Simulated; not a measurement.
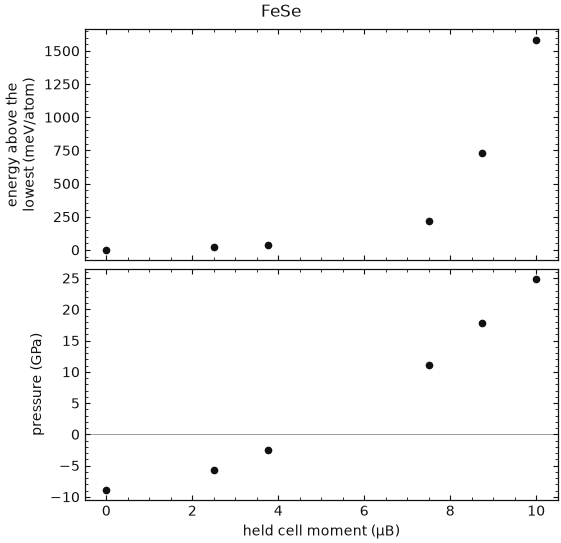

The plot gives the computed energy above the lowest and pressure against held cell moment for FeSe, space group P4/nmm (No. 129).

Starting cell:
```
Fe Se
1.0
     3.77354    0.00000    0.00000
     0.00000    3.77354    0.00000
     0.00000    0.00000    5.52226
Fe Se
2 2
Direct
  0.00000 0.00000 0.00000
  0.50000 0.50000 0.00000
  0.00000 0.50000 0.26526
  0.50000 0.00000 0.73474
```

Computed with an electronic-structure code: fixed-spin-moment curve at fixed atoms: the total collinear moment of the cell is held, energies count from the lowest point of the curve, pressure is positive in compression; plane-wave DFT of a periodic cell. Level: PBE, collinear spin.

cell charge 0 e; exact exchange fraction 0; potentials PAW default; wave cutoff 420 eV; k mesh 12x12x8; k shift none; occupation rule Gaussian; occupation width 0.1 eV.

The points at held cell moment 1.25 μB, 5.00 μB and 6.25 μB are left out of the plot. What values does the calculation give there?

```json
{"held cell moment (μB)": "1.25", "energy above the lowest (meV/atom)": "4", "pressure (GPa)": "-8.1"}
{"held cell moment (μB)": "5.00", "energy above the lowest (meV/atom)": "55", "pressure (GPa)": "1.3"}
{"held cell moment (μB)": "6.25", "energy above the lowest (meV/atom)": "104", "pressure (GPa)": "5.7"}
```

Keep in mind: one run started without moments.

Timing: 9 timed runs behind this (PBE single point; inputs of 4 atoms) took 29 to 54 s of wall time each (median 36 s), on 2 threads (processor not recorded). The program was a development build.
